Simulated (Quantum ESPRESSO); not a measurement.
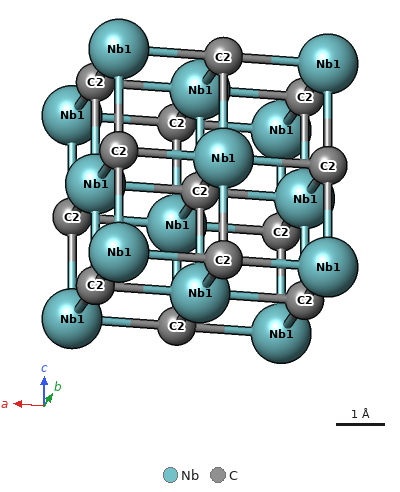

*The structure as given in the input (ball-and-stick view of the cell 4 times as large as that of the calculation, set on its symmetry axes, seen at an oblique angle; atoms are numbered from 1 in the order of the input).*

Near neighbours in the crystal (not all of them lie inside the picture): Nb has 6 C at 2.26 Å; C has 6 Nb at 2.26 Å.

Run report: NbC, projected density-of-states run (part 1 of 3)

The run: projected density-of-states run of NbC (Fm-3m, 2 atoms in the cell). Method and program: Kohn-Sham DFT of a periodic cell, PBEsol, PseudoDojo 0.4 SR PBEsol stringent (Quantum ESPRESSO 7.5).

The structure derives from an entry of the Crystallography Open Database. The geometry was changed: volume scaled by 1.04.

Input
```
&CONTROL
  calculation = 'scf'
  prefix = 'pwscf'
  outdir = './tmp'
  pseudo_dir = './pseudo'
  tprnfor = .true.
  tstress = .true.
  disk_io = 'low'
/
&SYSTEM
  ibrav = 0
  nat = 2
  ntyp = 2
  ecutwfc = 82
  nbnd = 36
  occupations = 'tetrahedra'
  noncolin = .true.
  starting_magnetization(1) = 0.0385
  angle1(1) = 0
  angle2(1) = 0
  starting_magnetization(2) = 0
  tot_charge = -0.5
/
&ELECTRONS
  conv_thr = 4d-10
  electron_maxstep = 120
  mixing_beta = 0.3
  diago_david_ndim = 3
/
ATOMIC_SPECIES
Nb    92.9064 Nb.upf
C     12.0110 C.upf
CELL_PARAMETERS angstrom
   0.0000000000    2.2639553458    2.2639553458
   2.2639553458    0.0000000000    2.2639553458
   2.2639553458    2.2639553458    0.0000000000
ATOMIC_POSITIONS angstrom
Nb     0.0000000000    0.0000000000    0.0000000000
C      2.2639553458    2.2639553458    2.2639553458
K_POINTS automatic
8 8 8 0 0 0
```

File nscf.in
```
&CONTROL
  calculation = 'nscf'
  prefix = 'pwscf'
  outdir = './tmp'
  pseudo_dir = './pseudo'
  disk_io = 'low'
/
&SYSTEM
  ibrav = 0
  nat = 2
  ntyp = 2
  ecutwfc = 82
  nbnd = 36
  occupations = 'tetrahedra_opt'
  noncolin = .true.
  starting_magnetization(1) = 0.0385
  angle1(1) = 0
  angle2(1) = 0
  starting_magnetization(2) = 0
  tot_charge = -0.5
/
&ELECTRONS
  conv_thr = 1d-08
  electron_maxstep = 120
  mixing_beta = 0.3
  diago_david_ndim = 3
/
ATOMIC_SPECIES
Nb    92.9064 Nb.upf
C     12.0110 C.upf
CELL_PARAMETERS angstrom
   0.0000000000    2.2639553458    2.2639553458
   2.2639553458    0.0000000000    2.2639553458
   2.2639553458    2.2639553458    0.0000000000
ATOMIC_POSITIONS angstrom
Nb     0.0000000000    0.0000000000    0.0000000000
C      2.2639553458    2.2639553458    2.2639553458
K_POINTS automatic
12 12 12 0 0 0
```

File projwfc.in
```
&PROJWFC
  prefix = 'pwscf'
  outdir = './tmp'
  filpdos = 'p'
  Emin = 4
  Emax = 29
  DeltaE = 0.05
/
```

Run as:
```bash
OMP_NUM_THREADS=1 pw.x -in pw.in > pw.out
OMP_NUM_THREADS=1 pw.x -in nscf.in > nscf.out
OMP_NUM_THREADS=1 projwfc.x -in projwfc.in > projwfc.out
```

Log
```
This program is part of the open-source Quantum ESPRESSO suite
     for quantum simulation of materials; please cite
         "P. Giannozzi et al., J. Phys.:Condens. Matter 21 395502 (2009);
         "P. Giannozzi et al., J. Phys.:Condens. Matter 29 465901 (2017);
         "P. Giannozzi et al., J. Chem. Phys. 152 154105 (2020);
          URL
     in publications or presentations arising from this work. More details at

     Message from routine iosys:
     BEWARE:  force calculation with tetrahedra (not recommanded)
     Message from routine iosys:
     BEWARE: stress calculation with tetrahedra (not recommanded)

     Fixed quantization axis for GGA:     0.000000    0.000000    1.000000
     Message from routine setup:
     using ibrav=0 with symmetry is DISCOURAGED, use correct ibrav instead

     G-vector sticks info
     --------------------
     sticks:   dense  smooth     PW     G-vecs:    dense   smooth      PW
     Sum         835     835    253                15665    15665    2685

     Using Slab Decomposition

     bravais-lattice index     =            0
     lattice parameter (alat)  =       6.0504  a.u.
     unit-cell volume          =     156.6139 (a.u.)^3
     number of atoms/cell      =            2
     number of atomic types    =            2
     number of electrons       =        17.50
     number of Kohn-Sham states=           36
     kinetic-energy cutoff     =      82.0000  Ry
     charge density cutoff     =     328.0000  Ry
     scf convergence threshold =      4.0E-10
     mixing beta               =       0.3000
     number of iterations used =            8  plain     mixing
     Exchange-correlation= PBESOL
                           (   1   4  10   8   0   0   0)
     Noncollinear calculation without spin-orbit

     celldm(1)=   6.050367  celldm(2)=   0.000000  celldm(3)=   0.000000
     celldm(4)=   0.000000  celldm(5)=   0.000000  celldm(6)=   0.000000

     crystal axes: (cart. coord. in units of alat)
               a(1) = (   0.000000   0.707107   0.707107 )
               a(2) = (   0.707107   0.000000   0.707107 )
               a(3) = (   0.707107   0.707107   0.000000 )

     reciprocal axes: (cart. coord. in units 2 pi/alat)
               b(1) = ( -0.707107  0.707107  0.707107 )
               b(2) = (  0.707107 -0.707107  0.707107 )
               b(3) = (  0.707107  0.707107 -0.707107 )

     PseudoPot. # 1 for Nb read from file:
     Nb.upf
     Pseudo is Norm-conserving + core correction, Zval = 13.0
     Generated using ONCVPSP code by D. R. Hamann
     Using radial grid of 1660 points,  6 beta functions with:
                l(1) =   0
                l(2) =   0
                l(3) =   1
                l(4) =   1
                l(5) =   2
                l(6) =   2

     PseudoPot. # 2 for C  read from file:
     C.upf
     Pseudo is Norm-conserving + core correction, Zval =  4.0
     Generated using ONCVPSP code by D. R. Hamann
     Using radial grid of 1248 points,  4 beta functions with:
                l(1) =   0
                l(2) =   0
                l(3) =   1
                l(4) =   1

     atomic species   valence    mass     pseudopotential
     Nb               13.00    92.90640     Nb( 1.00)
     C                 4.00    12.01100     C ( 1.00)

     16 Sym. Ops., with inversion, found

   Cartesian axes

     site n.     atom                  positions (alat units)
         1        Nb     tau(   1) = (   0.0000000   0.0000000   0.0000000  )
         2        C      tau(   2) = (   0.7071068   0.7071068   0.7071068  )

     number of k points=    59 (tetrahedron method)
                       cart. coord. in units 2pi/alat
        k(    1) = (   0.0000000   0.0000000   0.0000000), wk =   0.0019531
        k(    2) = (   0.0883883   0.0883883  -0.0883883), wk =   0.0156250
        k(    3) = (   0.1767767   0.1767767  -0.1767767), wk =   0.0156250
        k(    4) = (   0.2651650   0.2651650  -0.2651650), wk =   0.0156250
        k(    5) = (  -0.3535534  -0.3535534   0.3535534), wk =   0.0078125
        k(    6) = (   0.1767767   0.0000000  -0.0000000), wk =   0.0078125
        k(    7) = (   0.2651650   0.0883883  -0.0883883), wk =   0.0312500
        k(    8) = (   0.3535534   0.1767767  -0.1767767), wk =   0.0312500
        k(    9) = (  -0.2651650  -0.4419417   0.4419417), wk =   0.0312500
        k(   10) = (  -0.1767767  -0.3535534   0.3535534), wk =   0.0312500
        k(   11) = (  -0.0883883  -0.2651650   0.2651650), wk =   0.0312500
        k(   12) = (   0.0000000  -0.1767767   0.1767767), wk =   0.0156250
        k(   13) = (   0.3535534   0.0000000  -0.0000000), wk =   0.0078125
        k(   14) = (   0.4419417   0.0883883  -0.0883883), wk =   0.0312500
        k(   15) = (  -0.1767767  -0.5303301   0.5303301), wk =   0.0312500
        k(   16) = (  -0.0883883  -0.4419417   0.4419417), wk =   0.0312500
        k(   17) = (   0.0000000  -0.3535534   0.3535534), wk =   0.0156250
        k(   18) = (   0.5303301   0.0000000  -0.0000000), wk =   0.0078125
        k(   19) = (  -0.0883883  -0.6187184   0.6187184), wk =   0.0312500
        k(   20) = (  -0.0000000  -0.5303301   0.5303301), wk =   0.0156250
        k(   21) = (  -0.7071068  -0.0000000   0.0000000), wk =   0.0039062
        k(   22) = (   0.3535534   0.1767767   0.0000000), wk =   0.0156250
        k(   23) = (  -0.2651650  -0.4419417   0.6187184), wk =   0.0312500
        k(   24) = (  -0.1767767  -0.3535534   0.5303301), wk =   0.0312500
        k(   25) = (  -0.1767767  -0.5303301   0.7071068), wk =   0.0156250
        k(   26) = (  -0.0883883  -0.4419417   0.6187184), wk =   0.0312500
        k(   27) = (   0.0000000  -0.3535534   0.5303301), wk =   0.0156250
        k(   28) = (  -0.7071068   0.1767767  -0.0000000), wk =   0.0078125
        k(   29) = (  -0.7071068   0.3535534  -0.0000000), wk =   0.0078125
        k(   30) = (  -0.0000000   0.0000000   0.1767767), wk =   0.0039062
        k(   31) = (   0.0883883  -0.0883883   0.2651650), wk =   0.0156250
        k(   32) = (   0.1767767  -0.1767767   0.3535534), wk =   0.0156250
        k(   33) = (  -0.4419417   0.4419417  -0.2651650), wk =   0.0156250
        k(   34) = (  -0.3535534   0.3535534  -0.1767767), wk =   0.0156250
        k(   35) = (  -0.2651650   0.2651650  -0.0883883), wk =   0.0156250
        k(   36) = (  -0.1767767   0.1767767   0.0000000), wk =   0.0078125
        k(   37) = (  -0.0000000   0.0000000   0.3535534), wk =   0.0039062
        k(   38) = (   0.0883883  -0.0883883   0.4419417), wk =   0.0156250
        k(   39) = (  -0.5303301   0.5303301  -0.1767767), wk =   0.0156250
        k(   40) = (  -0.4419417   0.4419417  -0.0883883), wk =   0.0156250
        k(   41) = (  -0.3535534   0.3535534   0.0000000), wk =   0.0078125
        k(   42) = (  -0.0000000   0.0000000   0.5303301), wk =   0.0039062
        k(   43) = (  -0.6187184   0.6187184  -0.0883883), wk =   0.0156250
        k(   44) = (  -0.5303301   0.5303301   0.0000000), wk =   0.0078125
        k(   45) = (   0.0000000  -0.0000000  -0.7071068), wk =   0.0019531
        k(   46) = (   0.1767767   0.0000000   0.3535534), wk =   0.0156250
        k(   47) = (   0.0000000   0.3535534   0.1767767), wk =   0.0156250
        k(   48) = (  -0.4419417   0.6187184  -0.2651650), wk =   0.0312500
        k(   49) = (   0.6187184  -0.2651650  -0.4419417), wk =   0.0312500
        k(   50) = (   0.5303301  -0.1767767  -0.3535534), wk =   0.0156250
        k(   51) = (  -0.5303301   0.7071068  -0.1767767), wk =   0.0156250
        k(   52) = (   0.7071068  -0.1767767  -0.5303301), wk =   0.0156250
        k(   53) = (  -0.4419417   0.6187184  -0.0883883), wk =   0.0312500
        k(   54) = (   0.6187184  -0.0883883  -0.4419417), wk =   0.0312500
        k(   55) = (  -0.3535534   0.5303301   0.0000000), wk =   0.0156250
        k(   56) = (   0.5303301  -0.0000000  -0.3535534), wk =   0.0156250
        k(   57) = (   0.1767767  -0.0000000  -0.7071068), wk =   0.0078125
        k(   58) = (  -0.0000000  -0.7071068   0.1767767), wk =   0.0078125
        k(   59) = (  -0.0000000  -0.7071068   0.3535534), wk =   0.0039062

     Dense  grid:    15665 G-vectors     FFT dimensions: (  36,  36,  36)

     Generating pointlists ...
     new r_m :   0.2917 (alat units)  1.7648 (a.u.) for type    1
     new r_m :   0.2917 (alat units)  1.7648 (a.u.) for type    2

     Initial potential from superposition of free atoms

     starting charge      16.9978, renormalised to      17.5000

 ==============================================================================
     atom number    1 relative position :    0.0000   0.0000   0.0000
     charge :     9.876992  (integrated on a sphere of radius 0.292)
     magnetization :          0.000000    0.000000    0.374294
     magnetization/charge:    0.000000    0.000000    0.037896
     polar coord.: r, theta, phi [deg] :     0.374294    0.000000  360.000000

 ==============================================================================

 ==============================================================================
     atom number    2 relative position :    0.7071   0.7071   0.7071
     charge :     3.428842  (integrated on a sphere of radius 0.292)
     magnetization :          0.000000    0.000000    0.021998
     magnetization/charge:    0.000000    0.000000    0.006415
     polar coord.: r, theta, phi [deg] :     0.021998    0.000000  360.000000

 ==============================================================================
     Starting wfcs are   28 randomized atomic wfcs +    8 random wfcs

     Self-consistent Calculation

     iteration #  1     ecut=    82.00 Ry     beta= 0.30
     Davidson diagonalization with overlap
     ethr =  1.00E-02,  avg # of iterations =  4.3

     total energy              =    -135.69488175 Ry
     estimated scf accuracy    <       1.36019692 Ry

     total magnetization       =    -0.00     0.00     0.11 Bohr mag/cell
     absolute magnetization    =     0.11 Bohr mag/cell

     iteration #  2     ecut=    82.00 Ry     beta= 0.30
     Davidson diagonalization with overlap
     ethr =  7.77E-03,  avg # of iterations =  1.0

     total energy              =    -135.92683576 Ry
     estimated scf accuracy    <       0.02888968 Ry

     total magnetization       =    -0.00    -0.00     0.10 Bohr mag/cell
     absolute magnetization    =     0.11 Bohr mag/cell

     iteration #  3     ecut=    82.00 Ry     beta= 0.30
     Davidson diagonalization with overlap
     ethr =  1.65E-04,  avg # of iterations =  2.3

     total energy              =    -135.92594382 Ry
     estimated scf accuracy    <       0.00956566 Ry

     total magnetization       =     0.00     0.00     0.08 Bohr mag/cell
     absolute magnetization    =     0.10 Bohr mag/cell

     iteration #  4     ecut=    82.00 Ry     beta= 0.30
     Davidson diagonalization with overlap
     ethr =  5.47E-05,  avg # of iterations =  2.0

     total energy              =    -135.92714657 Ry
     estimated scf accuracy    <       0.00048750 Ry

     total magnetization       =     0.00     0.00     0.05 Bohr mag/cell
     absolute magnetization    =     0.06 Bohr mag/cell

     iteration #  5     ecut=    82.00 Ry     beta= 0.30
     Davidson diagonalization with overlap
     ethr =  2.79E-06,  avg # of iterations =  2.8

     total energy              =    -135.92725076 Ry
     estimated scf accuracy    <       0.00005620 Ry

     total magnetization       =    -0.00     0.00     0.03 Bohr mag/cell
     absolute magnetization    =     0.04 Bohr mag/cell

     iteration #  6     ecut=    82.00 Ry     beta= 0.30
     Davidson diagonalization with overlap
     ethr =  3.21E-07,  avg # of iterations =  2.2

     total energy              =    -135.92730497 Ry
     estimated scf accuracy    <       0.00000681 Ry

     total magnetization       =    -0.00     0.00     0.02 Bohr mag/cell
     absolute magnetization    =     0.03 Bohr mag/cell

     iteration #  7     ecut=    82.00 Ry     beta= 0.30
     Davidson diagonalization with overlap
     ethr =  3.89E-08,  avg # of iterations =  2.0

     total energy              =    -135.92731580 Ry
     estimated scf accuracy    <       0.00000142 Ry

     total magnetization       =     0.00    -0.00     0.01 Bohr mag/cell
     absolute magnetization    =     0.02 Bohr mag/cell

     iteration #  8     ecut=    82.00 Ry     beta= 0.30
     Davidson diagonalization with overlap
     ethr =  8.11E-09,  avg # of iterations =  1.7

     total energy              =    -135.92731989 Ry
     estimated scf accuracy    <       0.00000012 Ry

     total magnetization       =     0.00    -0.00     0.01 Bohr mag/cell
     absolute magnetization    =     0.01 Bohr mag/cell

     iteration #  9     ecut=    82.00 Ry     beta= 0.30
     Davidson diagonalization with overlap
     ethr =  6.78E-10,  avg # of iterations =  2.0

     total energy              =    -135.92732006 Ry
     estimated scf accuracy    <       0.00000021 Ry

     total magnetization       =    -0.00    -0.00     0.01 Bohr mag/cell
     absolute magnetization    =     0.01 Bohr mag/cell

     iteration # 10     ecut=    82.00 Ry     beta= 0.30
     Davidson diagonalization with overlap
     ethr =  6.78E-10,  avg # of iterations =  1.8

     total energy              =    -135.92732111 Ry
     estimated scf accuracy    <          1.9E-09 Ry

     total magnetization       =     0.00    -0.00     0.01 Bohr mag/cell
     absolute magnetization    =     0.01 Bohr mag/cell

     iteration # 11     ecut=    82.00 Ry     beta= 0.30
     Davidson diagonalization with overlap
     ethr =  1.11E-11,  avg # of iterations =  2.0

     total energy              =    -135.92732114 Ry
     estimated scf accuracy    <          7.9E-10 Ry

     total magnetization       =    -0.00    -0.00     0.01 Bohr mag/cell
     absolute magnetization    =     0.01 Bohr mag/cell

     iteration # 12     ecut=    82.00 Ry     beta= 0.30
     Davidson diagonalization with overlap
     ethr =  4.51E-12,  avg # of iterations =  2.0
```

Cost: the Quantum ESPRESSO run behind this (2 atoms in its input) took 9.4 min (wall time) on one thread of Arm Neoverse N1. The host was shared, so the time is rough.
